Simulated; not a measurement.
# CdHgTe2: band-structure calculation (part 1 of 2)

System: CdHgTe2 (slab, 8 atoms in the cell).
Method: DFT PBEsol, spin-orbit coupling, plane waves, PAW.

The structure derives from a Materials Project entry. It belongs to a series of runs on one base structure; here: bands of the relaxed slab with spin-orbit coupling. Figures and captions count atoms from 1; the log counts them from 0 in places.

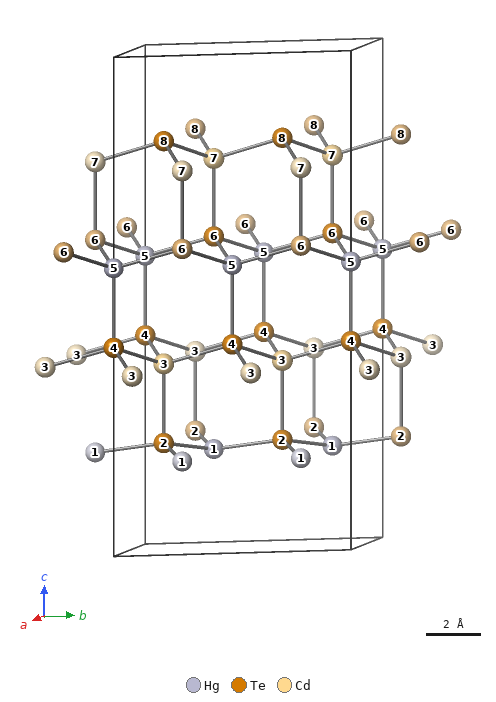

The input geometry (ball-and-stick view of the 1 × 2 repeat of the cell, with the vacuum cut short, seen slightly off an axis; neighbours outside the cell are drawn fainter; atoms are numbered from 1 in the order of the input). An atom can appear more than once, as a periodic image.

## Input
```yaml
crystal:
  lattice:
    - [4.5990165464, 0.0, 0.0]
    - [-2.2995082732, 3.9828651616, 0.0]
    - [0.0, 0.0, 27.1692036184]
  atoms:
    - { symbol: Hg, position: [0.3333333333, 0.6666666667, 0.2887046028] }
    - { symbol: Te, position: [0.6666666667, 0.3333333333, 0.3042711391] }
    - { symbol: Cd, position: [0.6666666667, 0.3333333333, 0.4140038903] }
    - { symbol: Te, position: [0.0, 0.0, 0.4435821959] }
    - { symbol: Hg, position: [0.0, 0.0, 0.5537766087] }
    - { symbol: Te, position: [0.3333333333, 0.6666666667, 0.5831562299] }
    - { symbol: Cd, position: [0.3333333333, 0.6666666667, 0.6912120863] }
    - { symbol: Te, position: [0.6666666667, 0.3333333333, 0.7225315553] }
basis:
  ecutwfc: 420
kpoints:
  mp_grid: { grid: [9, 9, 1] }
  band_path:
    path:
      - [0.5, 0, 0]
      - [0, 0, 0]
      - [0.3333333333333, 0.3333333333333, 0]
      - [0.5, 0, 0]
    npoints: 12
hamiltonian:
  xc: pbesol
scf:
  occupations: { method: gaussian, width: 0.1 }
  n_extra_bands: 44
output:
  forces: true
  eigenvalues: true
  populations: true
  fatbands: true
  write_density: true
  write_potential: true
  elf: true
  volumetric_format: npy
magnetization:
  noncollinear: true
  spin_orbit: true
efield:
  axis: 3
  dipole_correction: true
  ramp_width: 0.04
```

Command:
```bash
dft run input.yaml --threads 4 --pin off --max-ram 9216MiB --backend cpu --events-out ev --progress --plain --runs-dir out
```

## Log
```
scf.n_extra_bands = 44 over 144 filled bands (N_el = 144.0): the run solves 188 bands
Engine: dft, x86_64-unknown-linux-gnu
Pseudopotentials: kind: paw_fr
Pseudopotential: Hg, paw_fr, valence charge 20, recommended cutoff 420 eV (normal), Hg.paw#standard-fr
Pseudopotential: Te, paw_fr, valence charge 16, recommended cutoff 420 eV (normal), Te.paw#standard-fr
Pseudopotential: Cd, paw_fr, valence charge 20, recommended cutoff 420 eV (normal), Cd.paw#standard-fr
Functional definition: PBEsol
  exchange = pbesol_x
  correlation = pbesol_c
non-collinear run that drives no moment, with spin-orbit: no starting moment large enough to seed its density (crystal.atoms[].spin), no starting occupations that ask for one, no magnetisation constraint and no magnetic field, so the semilocal B_xc is pinned to zero
Crystal: 8 atoms, lattice volume = 497.665 Å³
Basis set: ecut = 420 eV, 9757 PW (Γ), exchange–correlation on 64×64×384 points (8 copies of the dense FFT grid, shifted against one another)
Bands: 188, of which v1, the nominal top of the filled ones, is band 144 counted from 1 (143 counted from 0)
Symmetry: 6 space group operations + 6 with time reversal
Space group: P3m1 (ITA 156), of the structure as read, at distance tolerance 7.9e-5 Å
k-points: 12 of 81 (time reversal used)
Projection manifold: j_resolved (fully-relativistic pseudo-atomic orbitals)
Non-local potential: Hg, projectors of the file, l = 0: 3, l = 1: 4, l = 2: 4, l = 3: 2
Non-local potential: Te, projectors of the file, l = 0: 2, l = 1: 4, l = 2: 4, l = 3: 4
Non-local potential: Cd, projectors of the file, l = 0: 3, l = 1: 4, l = 2: 4, l = 3: 2
PAW form: soft (Blöchl's): semilocal exchange-correlation on the pseudo side does not see the compensation charge
PAW frozen core: Hg, regenerated for the run's functional, and the local potential with it (the file was generated under x = pbe(κ = 0.804, μ = 0.2195149727645171), c = pbe(β = 0.06672455060314922))
PAW frozen core: Te, regenerated for the run's functional, and the local potential with it (the file was generated under x = pbe(κ = 0.804, μ = 0.2195149727645171), c = pbe(β = 0.06672455060314922))
PAW frozen core: Cd, regenerated for the run's functional, and the local potential with it (the file was generated under x = pbe(κ = 0.804, μ = 0.2195149727645171), c = pbe(β = 0.06672455060314922))
PAW one-centre angular grid: Hg, 590 points (default); XC on 64 Gauss nodes
PAW one-centre angular grid: Te, 590 points (default); XC on 64 Gauss nodes
PAW one-centre angular grid: Cd, 590 points (default); XC on 64 Gauss nodes
Initial density: superposition of atomic densities (neutral atoms: chi_scale 0, normalization atom)
Initial wavefunctions: pseudopotential atomic-orbital guess
Functional: x = pbesol(κ = 0.804, μ = 0.12345679012345678), c = pbesol(β = 0.046)
SCF iter   1: F=—  HF=-71408.467209 eV  |F-HF|=—  |Δ(HF+E_count)|=         —  Δρ=2.00e-2  dr2=7.46e0  dr2_m=0.00e0 (ungated)  ethr=3.10e-3  |M|=0.00e0 ∫|m|=0.00e0 μB  |m|>n=0.0e0 m-floor=0.0e0 τ_xc=0.0e0  β_m=1.00  p=0.000 e·Å  D=4.17e-6 V/Å  ΔV_dip=-0.00 eV  dr2_dipole=3.87e0  V_vac-E_F(+/−)=4.96/4.96 eV  ⟨swp⟩=8.2  Hψ=11594  notcnv=0  defer=288
efield: sawtooth ramp at fractional position 0.9856 (placed from the atoms, in the widest stretch of the axis that holds none; the zero of the levels goes with the place), width 0.0400; the density the first Hamiltonian is built on has a dipole p = 0.000 e·Å; the dipole correction subtracts the counter field D = 4.17e-6 V/Å, which shifts the + side's vacuum level by -0.00 eV against the − side's; the planar-averaged density in the ramp window peaks in size at 5.5e-6 e/Å³
preconditioner: auto → LDOS  [metal: Δε(μ)=0.013 eV  Ē_g=11.025 eV  σ=0.100 eV  W_gap=0.07  n_scr=96 (ndim 8)  ℏωp=14.1 eV  f_vac=0.462  D(μ)=0.32/eV (n_scr^D=2)  β→1.0]
spin=Noncollinear: LDOS preconditioning applied to the charge; magnetization (m_x, m_y, m_z) channels mix plain (no charge-response kernel on spin).
SCF iter   2: F=—  HF=-71425.942678 eV  |F-HF|=—  |Δ(HF+E_count)|=    1.75e1  Δρ=5.14e-2  dr2=5.61e2  dr2_m=0.00e0 (ungated)  ethr=3.10e-3  |M|=0.00e0 ∫|m|=0.00e0 μB  |m|>n=0.0e0 m-floor=0.0e0 τ_xc=0.0e0  β_m=0.26  p=-1.058 e·Å  D=-3.85e-1 V/Å  ΔV_dip=10.46 eV  dr2_dipole=5.14e2  V_vac-E_F(+/−)=10.41/-0.04 eV  ⟨swp⟩=4.7  Hψ=5258  notcnv=0  defer=458  recentre
SCF iter   3: F=—  HF=-71407.764109 eV  |F-HF|=—  |Δ(HF+E_count)|=    1.82e1  Δρ=1.36e-2  dr2=4.94e0  dr2_m=0.00e0 (ungated)  ethr=3.10e-3  |M|=0.00e0 ∫|m|=0.00e0 μB  |m|>n=0.0e0 m-floor=0.0e0 τ_xc=0.0e0  β_m=0.50  p=-0.047 e·Å  D=-1.73e-2 V/Å  ΔV_dip=0.47 eV  dr2_dipole=3.10e0  V_vac-E_F(+/−)=5.29/4.82 eV  ⟨swp⟩=3.0  Hψ=3986  notcnv=0  defer=407
SCF iter   4: F=—  HF=-71407.082292 eV  |F-HF|=—  |Δ(HF+E_count)|=   6.82e-1  Δρ=6.24e-3  dr2=2.26e0  dr2_m=0.00e0 (ungated)  ethr=3.10e-3  |M|=0.00e0 ∫|m|=0.00e0 μB  |m|>n=0.0e0 m-floor=0.0e0 τ_xc=0.0e0  β_m=0.61  p=-0.110 e·Å  D=-4.00e-2 V/Å  ΔV_dip=1.09 eV  dr2_dipole=1.93e0  V_vac-E_F(+/−)=5.48/4.40 eV  ⟨swp⟩=2.0  Hψ=2672  notcnv=0  defer=451
SCF iter   5: F=—  HF=-71406.868273 eV  |F-HF|=—  |Δ(HF+E_count)|=   2.14e-1  Δρ=1.59e-3  dr2=3.51e-1  dr2_m=0.00e0 (ungated)  ethr=1.57e-3  |M|=0.00e0 ∫|m|=0.00e0 μB  |m|>n=0.0e0 m-floor=0.0e0 τ_xc=0.0e0  β_m=0.55  p=-0.207 e·Å  D=-7.52e-2 V/Å  ΔV_dip=2.04 eV  dr2_dipole=2.45e-1  V_vac-E_F(+/−)=5.84/3.80 eV  ⟨swp⟩=2.4  Hψ=2809  notcnv=0  defer=445
SCF iter   6: F=—  HF=-71406.852825 eV  |F-HF|=—  |Δ(HF+E_count)|=   1.54e-2  Δρ=9.14e-4  dr2=1.46e-1  dr2_m=0.00e0 (ungated)  ethr=2.44e-4  |M|=0.00e0 ∫|m|=0.00e0 μB  |m|>n=0.0e0 m-floor=0.0e0 τ_xc=0.0e0  β_m=0.58  p=-0.211 e·Å  D=-7.69e-2 V/Å  ΔV_dip=2.09 eV  dr2_dipole=1.48e-1  V_vac-E_F(+/−)=5.89/3.80 eV  ⟨swp⟩=1.6  Hψ=2619  notcnv=0  defer=440
SCF iter   7: F=—  HF=-71406.840633 eV  |F-HF|=—  |Δ(HF+E_count)|=   1.22e-2  Δρ=5.29e-4  dr2=4.74e-2  dr2_m=0.00e0 (ungated)  ethr=1.02e-4  |M|=0.00e0 ∫|m|=0.00e0 μB  |m|>n=0.0e0 m-floor=0.0e0 τ_xc=0.0e0  β_m=0.60  p=-0.255 e·Å  D=-9.26e-2 V/Å  ΔV_dip=2.52 eV  dr2_dipole=3.74e-2  V_vac-E_F(+/−)=5.93/3.41 eV  ⟨swp⟩=2.0  Hψ=2037  notcnv=0  defer=440
SCF iter   8: F=—  HF=-71406.837079 eV  |F-HF|=—  |Δ(HF+E_count)|=   3.55e-3  Δρ=2.51e-4  dr2=1.21e-2  dr2_m=0.00e0 (ungated)  ethr=3.29e-5  |M|=0.00e0 ∫|m|=0.00e0 μB  |m|>n=0.0e0 m-floor=0.0e0 τ_xc=0.0e0  β_m=0.69  p=-0.268 e·Å  D=-9.73e-2 V/Å  ΔV_dip=2.64 eV  dr2_dipole=1.06e-2  V_vac-E_F(+/−)=5.94/3.30 eV  ⟨swp⟩=1.4  Hψ=1819  notcnv=0  defer=440
SCF iter   9: F=—  HF=-71406.836325 eV  |F-HF|=—  |Δ(HF+E_count)|=   7.54e-4  Δρ=1.25e-4  dr2=1.18e-3  dr2_m=0.00e0 (ungated)  ethr=8.39e-6  |M|=0.00e0 ∫|m|=0.00e0 μB  |m|>n=0.0e0 m-floor=0.0e0 τ_xc=0.0e0  β_m=0.57  p=-0.275 e·Å  D=-1.00e-1 V/Å  ΔV_dip=2.72 eV  dr2_dipole=9.37e-4  V_vac-E_F(+/−)=5.94/3.22 eV  ⟨swp⟩=1.8  Hψ=2622  notcnv=0  defer=434
SCF iter  10: F=—  HF=-71406.836265 eV  |F-HF|=—  |Δ(HF+E_count)|=   5.99e-5  Δρ=8.50e-5  dr2=1.07e-3  dr2_m=0.00e0 (ungated)  ethr=8.21e-7  |M|=0.00e0 ∫|m|=0.00e0 μB  |m|>n=0.0e0 m-floor=0.0e0 τ_xc=0.0e0  β_m=0.50  p=-0.281 e·Å  D=-1.02e-1 V/Å  ΔV_dip=2.78 eV  dr2_dipole=9.33e-4  V_vac-E_F(+/−)=5.95/3.18 eV  ⟨swp⟩=2.0  Hψ=2364  notcnv=0  defer=434
SCF iter  11: F=—  HF=-71406.836208 eV  |F-HF|=—  |Δ(HF+E_count)|=   5.73e-5  Δρ=3.07e-5  dr2=3.55e-5  dr2_m=0.00e0 (ungated)  ethr=7.41e-7  |M|=0.00e0 ∫|m|=0.00e0 μB  |m|>n=0.0e0 m-floor=0.0e0 τ_xc=0.0e0  β_m=0.50  p=-0.279 e·Å  D=-1.02e-1 V/Å  ΔV_dip=2.76 eV  dr2_dipole=2.89e-5  V_vac-E_F(+/−)=5.95/3.19 eV  ⟨swp⟩=1.2  Hψ=1827  notcnv=0  defer=434
SCF iter  12: F=—  HF=-71406.836555 eV  |F-HF|=—  |Δ(HF+E_count)|=   3.47e-4  Δρ=1.01e-5  dr2=1.82e-6  dr2_m=0.00e0 (ungated)  ethr=2.47e-8  |M|=0.00e0 ∫|m|=0.00e0 μB  |m|>n=0.0e0 m-floor=0.0e0 τ_xc=0.0e0  β_m=0.52  p=-0.279 e·Å  D=-1.01e-1 V/Å  ΔV_dip=2.75 eV  dr2_dipole=6.80e-7  V_vac-E_F(+/−)=5.95/3.19 eV  ⟨swp⟩=2.0  Hψ=2605  notcnv=0  defer=434
SCF iter  13: F=—  HF=-71406.836555 eV  |F-HF|=—  |Δ(HF+E_count)|=   3.74e-7  Δρ=4.56e-6  dr2=6.36e-7  dr2_m=0.00e0 (ungated)  ethr=1.26e-9  |M|=0.00e0 ∫|m|=0.00e0 μB  |m|>n=0.0e0 m-floor=0.0e0 τ_xc=0.0e0  β_m=0.52  p=-0.279 e·Å  D=-1.01e-1 V/Å  ΔV_dip=2.75 eV  dr2_dipole=3.54e-7  V_vac-E_F(+/−)=5.95/3.19 eV  ⟨swp⟩=2.0  Hψ=2634  notcnv=0  defer=434
SCF iter  14: F=—  HF=-71406.836556 eV  |F-HF|=—  |Δ(HF+E_count)|=   1.19e-7  Δρ=1.35e-6  dr2=1.66e-7  dr2_m=0.00e0 (ungated)  ethr=4.42e-10  |M|=0.00e0 ∫|m|=0.00e0 μB  |m|>n=0.0e0 m-floor=0.0e0 τ_xc=0.0e0  β_m=0.51  p=-0.279 e·Å  D=-1.01e-1 V/Å  ΔV_dip=2.75 eV  dr2_dipole=1.24e-7  V_vac-E_F(+/−)=5.95/3.19 eV  ⟨swp⟩=2.0  Hψ=2072  notcnv=0  defer=434
SCF iter  15: F=-71406.836556 eV  HF=-71406.836556 eV  |F-HF|=1.72e-9  |Δ(HF+E_count)|=   1.51e-8  Δρ=2.95e-7  dr2=7.54e-10  dr2_m=0.00e0 (ungated)  ethr=6.94e-11  |M|=0.00e0 ∫|m|=0.00e0 μB  |m|>n=0.0e0 m-floor=0.0e0 τ_xc=0.0e0  p=-0.279 e·Å  D=-1.01e-1 V/Å  ΔV_dip=2.75 eV  dr2_dipole=8.94e-12  V_vac-E_F(+/−)=5.95/3.19 eV  ⟨swp⟩=21.9  Hψ=18425  notcnv=0
SCF 1 converged in 15 iterations: F = -71406.836556 eV  dr2 = 7.54e-10
  greatest PAW one-centre occupation: 1.000 electrons in one spin orbital (limit 2), on the Cd atom at site 6 (counted from 0), in its partial waves of l = 0
```

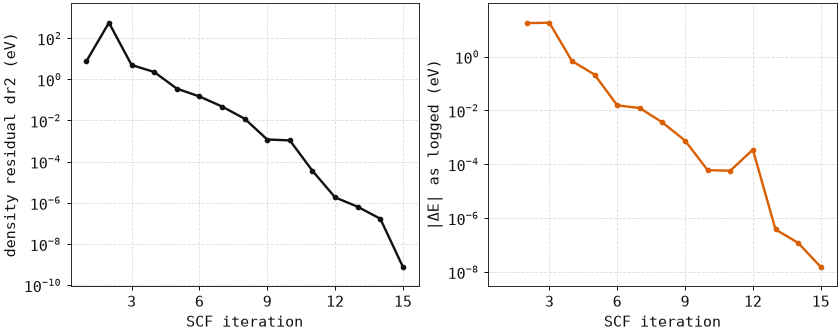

Convergence of the self-consistent field: density residual dr2 and size of the energy change against the SCF iteration. The residual comes down, with one marked jump up, by a factor of about 80, at step 2.

```
NSCF: frozen V_eff on 37 k-points
efield: sawtooth ramp at fractional position 0.9856 (kept from the solve that this one continues, or follows in the run), width 0.0400; the density the first Hamiltonian is built on has a dipole p = -0.279 e·Å; the dipole correction subtracts the counter field D = -1.01e-1 V/Å, which shifts the + side's vacuum level by +2.75 eV against the − side's; the planar-averaged density in the ramp window peaks in size at 5.5e-6 e/Å³
WARN: The output density's exchange-correlation potential varies sharply where the density is thin. Do not read a vacuum level from v_tot or v_xc, or from such a field of the output density. On a cell that repeats whose density bears no net charge and no dipole along the vacuum's axis use v_es (v_loc + v_h of the components); under efield.dipole_correction with no amplitude use v_es + v_field, which holds any external_charges[].barrier, or the levels of the report's work_function block, which leave it out; under a non-zero efield.amplitude the vacuum is tilted and has no level; on a cell that repeats and bears such a dipole with no correction it is tilted too, and efield.dipole_correction with no amplitude gives each side of its ramp a level where efield: is served; in a cell that repeats whose density bears a net charge (total_charge, or a fill off its count) it is curved and has none; of a slab under crystal.periodic whose density bears no net charge use v_es, which has a level on each side, short of where the two are joined; of another it falls or rises all the way out and has none; of a slab beside external_charges read slab_vacuum_level instead, which it has where they leave it neutral. The grid or the basis barely resolves most such structure, and the values can differ between equally converged runs; as a rule a tighter scf.convergence.dr2_threshold does not remove it. Where the density itself ripples (under the LDA too) a higher basis.ecutwfc lessens it. The files hold the spikes' plane waves up to the density's cutoff. Files: v_tot_of_output_density and the like, and their columns of v_z.tsv (output.write_potential); v_xc_of_output_density and the like, and their columns of v_comp_z.tsv (output.write_potential_components). Measured: with its Gaussian average of σ = 0.25 Å subtracted twice, the exchange-correlation potential is over 0.1 eV at 6 of the grid points where the equally averaged density (valence and model cores) is under 1e-3 e/Å³, and 0.100 eV at the most among them, at an averaged density of 7.2e-9 e/Å³. See output.write_potential in the manual, Limitations
SCF converged after 15 iterations
Magnetization: |M| = 0.0000 μB,  M = (+0.0000, +0.0000, +0.0000) μB
Absolute magnetization: 0.0000 μB (∫|m|)
  site 0: m = (+0.0000, +0.0000, +0.0000) μB, |m| = 0.0000 μB  (R = 1.11 Å)
  site 1: m = (+0.0000, +0.0000, +0.0000) μB, |m| = 0.0000 μB  (R = 1.11 Å)
  site 2: m = (+0.0000, +0.0000, +0.0000) μB, |m| = 0.0000 μB  (R = 1.14 Å)
  site 3: m = (+0.0000, +0.0000, +0.0000) μB, |m| = 0.0000 μB  (R = 1.14 Å)
  site 4: m = (+0.0000, +0.0000, +0.0000) μB, |m| = 0.0000 μB  (R = 1.14 Å)
  site 5: m = (+0.0000, +0.0000, +0.0000) μB, |m| = 0.0000 μB  (R = 1.14 Å)
  site 6: m = (+0.0000, +0.0000, +0.0000) μB, |m| = 0.0000 μB  (R = 1.15 Å)
  site 7: m = (+0.0000, +0.0000, +0.0000) μB, |m| = 0.0000 μB  (R = 1.15 Å)
Free energy (F): -71406.836556 eV
Harris-Foulkes:  -71406.836556 eV  (|F-HF|=1.72e-9)
Internal energy: -71406.831550 eV  (E = F + TS)
E sigma→0 (E₀):  -71406.834053 eV
Entropy (-TS):   -0.005006 eV (-0.626 meV/atom)
Fermi energy:    2.474718 eV
Dipole field:    D = -0.101327 V/Å  (p = -0.278676 e·Å, saw-weighted, corrected)
Work function:   Φ+ = 5.9465 eV   Φ− = 3.1935 eV
Levels:          The Fermi level and band energies are counted from a zero that moves with the ramp; work functions are not
--- Per-component energies (eV) ---
  E_band       = -4006.220862
  E_kinetic    = 2943.380791
  E_local      = -121013.761065  (includes V_loc(G=0)·N_el)
  E_nonlocal   = -1039.044026
  E_hartree    = 59980.221309
  E_xc         = -1282.589924
  E_vxc        = -1382.216625  (∫ρ·V_xc dr)
  E_paw        = -46040.783284  (= ΣΔE_a)
  E_vpaw       = -3472.299479  (= ΣTr[D̂ρ^β])
  E_aug_tail   = 0.001038  (compensation charges beyond the density's cutoff)
  E_efield     = 0.014119  (sawtooth field / dipole correction)
  E_vefield    = -2.720324  (∫n·V_field dr)
  E_ewald      = 35042.858183
  E_core_change = 2.871310  (= ΣΔE_core)
  E_smearing   = -0.005006  (= −TS)
  E_closure    = -0.000000  (closes the sum)
  Σ components = -71406.836556   (vs F -71406.836556, Δ=0.00e0)
--- Forces (eV/Å), atoms counted from 1 ---
  atom   1  Hg     0.00000000    -0.00000000     0.01647960
  atom   2  Te    -0.00000000     0.00000000    -0.00567994
  atom   3  Cd    -0.00000000     0.00000000    -0.02735676
  atom   4  Te     0.00000000     0.00000000     0.07134098
  atom   5  Hg     0.00000000    -0.00000000    -0.03136716
  atom   6  Te     0.00000000     0.00000000    -0.01036674
  atom   7  Cd     0.00000000    -0.00000000    -0.00558600
  atom   8  Te     0.00000000     0.00000000    -0.00747617
  max |Σ_I F_I| component: 1.22e-5 eV/Å
--- Band table (eV; the first three rows and the last of 12) ---
```

Run time: a run of the PBEsol single point with spin-orbit coupling behind this (8 atoms in its input) took 13 min on 4 threads of Arm Neoverse V2, with a peak memory of 6.7 GiB. The host was shared, so the time is rough. The program was a development build.
